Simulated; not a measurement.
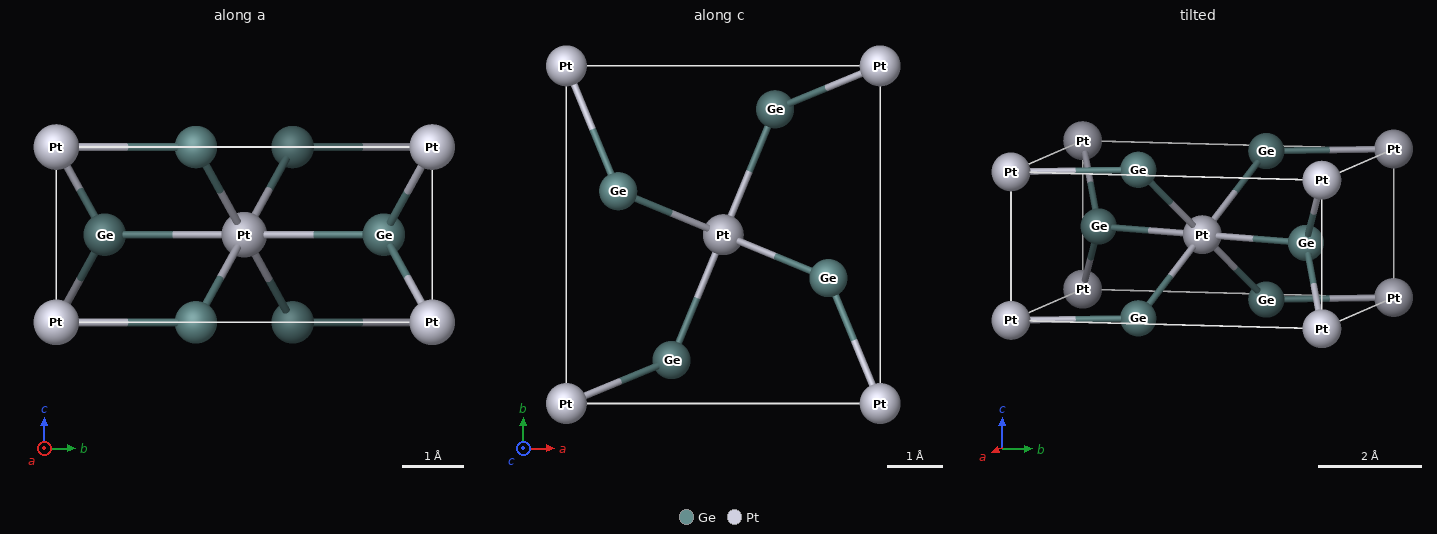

We look at a ball-and-stick model of the crystal along the a axis, along the c axis and slightly off an axis. Lines trace the edges of the conventional unit cell.

Cell dimensions are a = 5.781 Å, b = 6.222 Å, c = 2.901 Å, α = 90.00°, β = 90.00°, γ = 90.00°.

Counted as bonded: Ge–Ge up to 2.78 Å, Ge–Pt up to 3.15 Å (cut-off distances).

**Find the formula by counting the atoms in the cell.**

Ge2Pt. The cell holds 4 Ge, 2 Pt, counting shared atoms by their share.

**What space-group symmetry does the structure have?**

Pnnm (No. 58), with Ge on 4g and Pt on 2a.

**What is Pt bonded to?**

Six Ge in a distorted octahedral arrangement at about 2.5 Å. Not all metal-metal contacts are counted.

**In how many dimensions do the bonds extend?**

The bonds build a three-dimensional framework.

The structure comes from a structure as deposited in the Crystallography Open Database. Earlier steps of the study may have refined or changed the cell and positions. It was the input of a calculation with the program.

At this level of theory the cell isn't at rest (compressed, at 5 GPa), so its distances can differ from those at equilibrium, the more so the softer the solid.

The PBE single point with spin-orbit coupling behind this (6 atoms in its input) took 2.2 min of wall time on 8 threads of Arm Neoverse V2, with a peak memory of 2.9 GiB. Command: `dft run input.yaml --threads 8 --pin off --max-ram 15360MiB --backend cpu --events-out ev --progress --plain --runs-dir out`. The host was shared, and the program was a development build.
